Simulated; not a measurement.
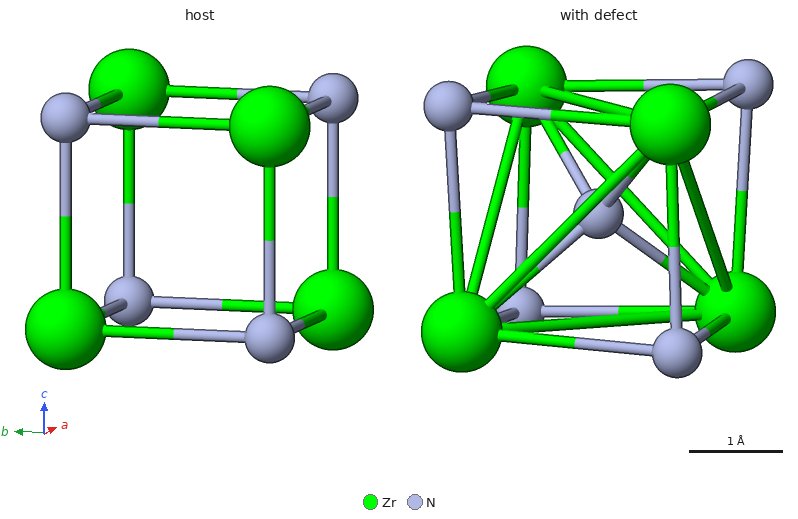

Left: perfect ZrN. Right: the same region with one point defect, after relaxing the atoms in a supercell of 16 sites. A ball-and-stick model of the atoms within 3.3 Å of one point, seen from a free direction.

All numbers below come from DFT PBE, scalar-relativistic, plane waves, PAW. Set-up: plane-wave cutoff 420 eV; k-point mesh 1 × 1 × 1; occupations gaussian; smearing width 0.1 eV; no spin polarisation. The cell is small and the k-mesh coarse, so the numbers are rough. The axes drawn are those of the host's conventional cell.

Which defect is it?

Answer. An extra nitrogen atom is put between the host's atoms (an interstitial).

The charge state of the cell is 0.

How does the lattice respond?

Answer. The N atom starts at a place that has, in the undisturbed host, about 4 N at 1.99 Å, 4 Zr at 1.99 Å around it and ends with 4 Zr at 2.04 Å, 4 N at 2.23 Å. Of the host's atoms, a nitrogen atom moves furthest from its site, by 0.24 Å. Relaxing the atoms from the host's sites lowers the energy by 2.50 eV. At a tolerance of 0.02 Å the relaxed supercell has space group F-43m.

Limits of the set-up: the k-point mesh may be coarse for a cell with partly filled bands.

Wall time of the runs, where recorded: PBE single point (16 atoms), 1.1 s on 4 threads of Intel Xeon at 2.7 GHz; PBE relaxation (17 atoms), 2.9 s on 4 threads of Arm Neoverse V1. Each time covers all that its run computed. The machines were shared, and the program was a development build.
